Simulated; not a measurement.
**Two runs on WS2**

System: WS2 (Cmcm, 6 atoms in the cell).
Method of run A: DFT, PBEsol, plane waves, PAW, Ueff = 4 eV on W d, no spin polarisation.

The structure derives from an entry of the Crystallography Open Database. Text and figures count atoms from 1; the logs count them from 0 in places.

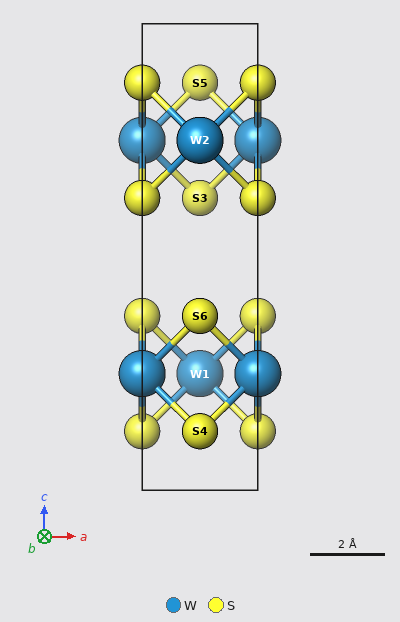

The structure as given in the input (ball-and-stick view of the cell 2 times as large as that of the calculation, set on its symmetry axes, along the b axis; atoms are numbered from 1 in the order of the input). An atom can appear more than once, as a periodic image. Near neighbours in the periodic cell (some may lie outside the picture): W has 6 S at 2.40 Å; S has 3 W at 2.40 Å.

Input file, run A:
```yaml
crystal:
  lattice:
    - [3.1461313781, 0.0, 0.0]
    - [-1.5730656891, 2.7246296971, 0.0]
    - [0.0, 0.0, 12.6917314098]
  atoms:
    - { symbol: W, position: [0.3608600097, 0.7217200195, 0.25] }
    - { symbol: W, position: [0.6391399903, 0.2782799805, 0.75] }
    - { symbol: S, position: [0.3059360847, 0.6118721695, 0.626489117] }
    - { symbol: S, position: [0.6940639153, 0.3881278305, 0.126489117] }
    - { symbol: S, position: [0.3059360847, 0.6118721695, 0.873510883] }
    - { symbol: S, position: [0.6940639153, 0.3881278305, 0.373510883] }
basis:
  ecutwfc: 420
  precision: f64
kpoints:
  mp_grid: { grid: [12, 12, 2] }
hamiltonian:
  xc: pbesol
  hubbard: { sites: [{ species: W, l: d, u_eff: 4.0 }], double_counting: amf }
scf:
  occupations: { method: gaussian, width: 0.05 }
  eigensolver: { kind: davidson }
output:
  forces: true
  eigenvalues: true
  stress: true
relax:
  adjacent_minimum: "off"
  f_tol: 0.008
  max_steps: 80
  cell: { stress_tol: 0.08 }
```

Launched with:
```bash
dft run input.yaml --threads 2 --pin off --max-ram 5120MiB --backend cpu --events-out ev --progress --plain --runs-dir out
```

Hardware: 2 threads of Intel Xeon (Sapphire Rapids), 32 GiB of memory available, shared host.

Output, shortened to warnings, some set-up lines, iterations and results (run A):
```
Basis set: ecut = 420 eV, 2107 PW (Γ), exchange–correlation on 48×48×180 points (8 copies of the dense FFT grid, shifted against one another)
Symmetry: 8 space group operations
k-points: 86 of 288
Initial density: superposition of atomic densities (chi_scale 0.1, normalization cell, long waves of neutral atoms under a Hubbard term (reshape's long-wave potential 0.04 eV rms, cloud 2.67 Å wide))
[...]
SCF iter   1: F=—  HF=-24059.022112 eV  |F-HF|=—  |Δ(HF+E_count)|=         —  Δρ=4.02e-2  dr2=3.04e0  ethr=5.82e-3  ⟨swp⟩=3.0  Hψ=13469  notcnv=0
SCF iter   2: F=—  HF=-24058.434871 eV  |F-HF|=—  |Δ(HF+E_count)|=   5.87e-1  Δρ=2.29e-2  dr2=9.94e-1  ethr=5.82e-3  ⟨swp⟩=2.2  Hψ=5525  notcnv=0
SCF iter   3: F=—  HF=-24058.237016 eV  |F-HF|=—  |Δ(HF+E_count)|=   1.98e-1  Δρ=6.24e-3  dr2=5.13e-2  ethr=9.31e-5  ⟨swp⟩=3.6  Hψ=13059  notcnv=0  defer=46
SCF iter   4: F=—  HF=-24058.235677 eV  |F-HF|=—  |Δ(HF+E_count)|=   1.34e-3  Δρ=3.01e-3  dr2=4.36e-2  ethr=9.31e-5  ⟨swp⟩=4.0  Hψ=7408  notcnv=0  defer=5
SCF iter   5: F=—  HF=-24058.231329 eV  |F-HF|=—  |Δ(HF+E_count)|=   4.35e-3  Δρ=1.72e-3  dr2=7.35e-3  ethr=8.39e-5  ⟨swp⟩=2.8  Hψ=5397  notcnv=0  defer=2
[... 36 lines ...]
SCF iter   6: F=—  HF=-24058.237097 eV  |F-HF|=—  |Δ(HF+E_count)|=  7.02e-10  Δρ=1.09e-6  dr2=2.46e-9  ethr=1.87e-11  ⟨swp⟩=2.9  Hψ=5144  notcnv=0
SCF iter   7: F=—  HF=-24058.237097 eV  |F-HF|=—  |Δ(HF+E_count)|=  2.95e-10  Δρ=3.97e-7  dr2=3.47e-10  ethr=4.73e-12  ⟨swp⟩=3.2  Hψ=5558  notcnv=0
SCF iter   8: F=-24058.237097 eV  HF=-24058.237097 eV  |F-HF|=2.91e-11  |Δ(HF+E_count)|=  4.00e-11  Δρ=1.17e-7  dr2=3.16e-11  ethr=1.00e-12  ⟨swp⟩=3.3  Hψ=5253  notcnv=0
SCF 5 converged in 8 iterations: F = -24058.237097 eV  dr2 = 3.16e-11
relax step   5: F+E_penalty+E_count = -24058.23709707 eV  Δ(F+E_penalty+E_count) = -5.363e-5 eV  max|allowed force component| = 1.811e-3 eV/Å  Δτ_max = 0.0000 Å  P = -0.013 …
basis re-selected at this cell: Δ(F+E_penalty+E_count) = -5.363e-5 eV, ΔP = -0.000 GPa vs the last step (what re-selecting the basis moved, of the pressure what is left beyond the Pulay correction that the steps carried, after the strain that the cell walked since its last selection, with what the …
SCF converged after 8 iterations
Free energy (F): -24058.237097 eV
Harris-Foulkes:  -24058.237097 eV  (|F-HF|=2.91e-11)
Internal energy: -24058.237097 eV  (E = F + TS)
E sigma→0 (E₀):  -24058.237097 eV
Fermi energy:    11.510332 eV
--- Per-component energies (eV) ---
  E_band       = -400.076527
  E_kinetic    = 1333.774390
  E_local      = -3783.653490  (includes V_loc(G=0)·N_el)
  E_nonlocal   = 120.693466
  E_hartree    = 1517.107351
  E_xc         = -917.502298
  E_vxc        = -830.102330  (∫ρ·V_xc dr)
  E_hubbard    = -0.101338  (on-site DFT+U / exact-exchange correction)
  E_vhub       = -0.202676  (the Hubbard potential's part of the band-sum identity)
  E_paw        = -19209.031279  (= ΣΔE_a)
  E_vpaw       = -274.800696  (= ΣTr[D̂ρ^β])
  E_aug_tail   = -0.000134  (compensation charges beyond the density's cutoff)
  E_ewald      = -3120.215147
  E_core_change = 0.691382  (= ΣΔE_core)
  E_smearing   = -0.000000  (= −TS)
  E_closure    = 0.000000  (closes the sum)
  Σ components = -24058.237097   (vs F -24058.237097, Δ=0.00e0)
DFT+U double counting: amf (around mean field; hamiltonian.hubbard.double_counting)
--- Forces (eV/Å), atoms counted from 1 ---
  atom   1  W     -0.00000000     0.00130777     0.00000000
  atom   2  W      0.00000000    -0.00130777    -0.00000000
  atom   3  S     -0.00000000     0.00107749     0.00181078
  atom   4  S      0.00000000    -0.00107749     0.00181078
  atom   5  S     -0.00000000     0.00107749    -0.00181078
  atom   6  S      0.00000000    -0.00107749    -0.00181078
  max |Σ_I F_I| component: 4.34e-19 eV/Å
--- Stress (GPa, compression-positive) ---
        0.014344       0.000000       0.000000
        0.000000       0.010161       0.000000
        0.000000       0.000000      -0.064186
  P = ⅓ Tr σ = -0.0132 GPa (-0.132 kbar)
Occupation matrices written to [file]
--- Relaxed structure (4 steps of the walk, 4 accepted, 1 SCFs on fresh bases) ---
[...]
```

For run B the input was changed thus:
```diff
-  precision: f64
-  hubbard: { sites: [{ species: W, l: d, u_eff: 4.0 }], double_counting: amf }
-  eigensolver: { kind: davidson }
+  write_density: true
+  write_potential: true
+  elf: true
+  volumetric_format: npy
```

Predict how the results change.

The total energies belong to different models, so their difference says nothing on which is more stable or more accurate. The gap on the mesh goes from 1.23 to 1.11 eV. The SCF takes 32 iterations over all geometry steps against 36. On the same kind of shared host run B took about 0.68 times as long. The two runs start from different initial densities, which also moves the count.

Output, shortened to warnings, some set-up lines, iterations and results (run B):
```
Basis set: ecut = 420 eV, 2107 PW (Γ), exchange–correlation on 48×48×180 points (8 copies of the dense FFT grid, shifted against one another)
Symmetry: 8 space group operations
k-points: 86 of 288
Initial density: superposition of atomic densities (neutral atoms: chi_scale 0, normalization atom), corrected by the library's trained network
[...]
SCF iter   1: F=—  HF=-24058.170579 eV  |F-HF|=—  |Δ(HF+E_count)|=         —  Δρ=8.70e-3  dr2=1.53e-1  ethr=1.77e-3  ⟨swp⟩=6.3  Hψ=12890  notcnv=0
SCF iter   2: F=—  HF=-24058.151126 eV  |F-HF|=—  |Δ(HF+E_count)|=   1.95e-2  Δρ=3.18e-3  dr2=5.39e-3  ethr=2.94e-4  ⟨swp⟩=2.5  Hψ=4195  notcnv=0  defer=131
SCF iter   3: F=—  HF=-24058.152482 eV  |F-HF|=—  |Δ(HF+E_count)|=   1.36e-3  Δρ=1.78e-3  dr2=1.65e-3  ethr=1.04e-5  ⟨swp⟩=2.2  Hψ=3726  notcnv=0  defer=131
SCF iter   4: F=—  HF=-24058.153138 eV  |F-HF|=—  |Δ(HF+E_count)|=   6.56e-4  Δρ=7.28e-4  dr2=2.76e-4  ethr=3.18e-6  ⟨swp⟩=2.3  Hψ=4191  notcnv=0  defer=131
SCF iter   5: F=—  HF=-24058.153281 eV  |F-HF|=—  |Δ(HF+E_count)|=   1.43e-4  Δρ=1.53e-4  dr2=1.51e-5  ethr=5.31e-7  ⟨swp⟩=2.5  Hψ=4330  notcnv=0  defer=131
[... 32 lines ...]
SCF iter   2: F=—  HF=-24058.159826 eV  |F-HF|=—  |Δ(HF+E_count)|=   4.33e-5  Δρ=1.18e-5  dr2=4.19e-9  ethr=3.18e-11  ⟨swp⟩=3.9  Hψ=7325  notcnv=0
SCF iter   3: F=—  HF=-24058.159827 eV  |F-HF|=—  |Δ(HF+E_count)|=   1.28e-6  Δρ=1.43e-6  dr2=4.26e-10  ethr=8.06e-12  ⟨swp⟩=2.0  Hψ=4277  notcnv=0
SCF iter   4: F=-24058.159827 eV  HF=-24058.159827 eV  |F-HF|=2.18e-11  |Δ(HF+E_count)|=   1.79e-8  Δρ=1.88e-7  dr2=3.04e-11  ethr=1.00e-12  ⟨swp⟩=8.3  Hψ=15932  notcnv=0
SCF 5 converged in 4 iterations: F = -24058.159827 eV  dr2 = 3.04e-11
relax step   5: F+E_penalty+E_count = -24058.15982722 eV  Δ(F+E_penalty+E_count) = -4.603e-5 eV  max|allowed force component| = 1.975e-3 eV/Å  Δτ_max = 0.0000 Å  P = -0.026 …
basis re-selected at this cell: Δ(F+E_penalty+E_count) = -4.603e-5 eV, ΔP = +0.000 GPa vs the last step (what re-selecting the basis moved, of the pressure what is left beyond the Pulay correction that the steps carried, after the strain that the cell walked since its last selection, with what the …
SCF converged after 4 iterations
Free energy (F): -24058.159827 eV
Harris-Foulkes:  -24058.159827 eV  (|F-HF|=2.18e-11)
Internal energy: -24058.159827 eV  (E = F + TS)
E sigma→0 (E₀):  -24058.159827 eV
Fermi energy:    11.630694 eV
--- Per-component energies (eV) ---
  E_band       = -399.472444
  E_kinetic    = 1333.922182
  E_local      = -3795.638185  (includes V_loc(G=0)·N_el)
  E_nonlocal   = 120.657007
  E_hartree    = 1523.290839
  E_xc         = -917.537875
  E_vxc        = -830.152775  (∫ρ·V_xc dr)
  E_paw        = -19209.058805  (= ΣΔE_a)
  E_vpaw       = -274.842026  (= ΣTr[D̂ρ^β])
  E_aug_tail   = -0.000134  (compensation charges beyond the density's cutoff)
  E_ewald      = -3114.486239
  E_core_change = 0.691382  (= ΣΔE_core)
  E_smearing   = -0.000000  (= −TS)
  E_closure    = 0.000000  (closes the sum)
  Σ components = -24058.159827   (vs F -24058.159827, Δ=0.00e0)
--- Forces (eV/Å), atoms counted from 1 ---
  atom   1  W      0.00000000    -0.00028657     0.00000000
  atom   2  W     -0.00000000     0.00028657     0.00000000
  atom   3  S     -0.00000000     0.00021099     0.00197478
  atom   4  S      0.00000000    -0.00021099     0.00197478
  atom   5  S     -0.00000000     0.00021099    -0.00197478
  atom   6  S      0.00000000    -0.00021099    -0.00197478
  max |Σ_I F_I| component: 8.13e-20 eV/Å
--- Stress (GPa, compression-positive) ---
       -0.005762       0.000000       0.000000
        0.000000      -0.013301       0.000000
        0.000000       0.000000      -0.059200
  P = ⅓ Tr σ = -0.0261 GPa (-0.261 kbar)
--- Relaxed structure (4 steps of the walk, 3 accepted, 1 SCFs on fresh bases) ---
  F+E_penalty+E_count = -24058.15982722 eV   max|allowed force component| = 1.975e-3 eV/Å   (the final SCF, on the basis selected at the relaxed cell)
  cell:  # Å, volume = 109.0962 Å³
    - [3.146020059771641, 2.886658149558826e-11, -5.126600895051665e-34]
    - [-1.5730100299108205, 2.7246272320882055, 9.144896368154638e-35]
    - [-3.992211356346766e-33, -7.680406617420633e-34, 12.727437936970112]
[...]
```

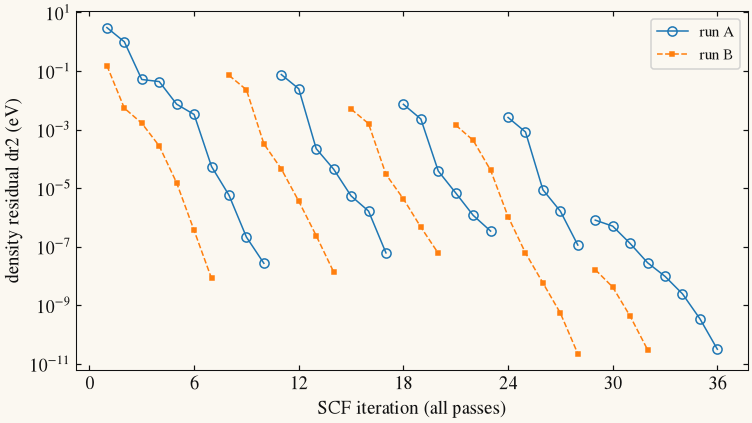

Convergence of the two runs: density residual dr2 against the SCF iteration. A break in a curve parts two SCF passes. Run A takes 36 iterations in all, and run B takes 32.

The two runs side by side:

| quantity | run A | run B |
| --- | --- | --- |
| outcome | converged | converged |
| free energy per atom (eV) | −4009.7062 | −4009.6933 |
| gap on the mesh (eV) | 1.23 | 1.11 |
| pressure (GPa) | −0.01 | −0.03 |
| largest force (eV/Å) | 0.002 | 0.002 |
| SCF iterations | 36 | 32 |
| irreducible k-points | 86 | 86 |
| wall time (shared host) | 43 s | 29 s |

For both runs: Spin–orbit coupling is left out, which matters for W.
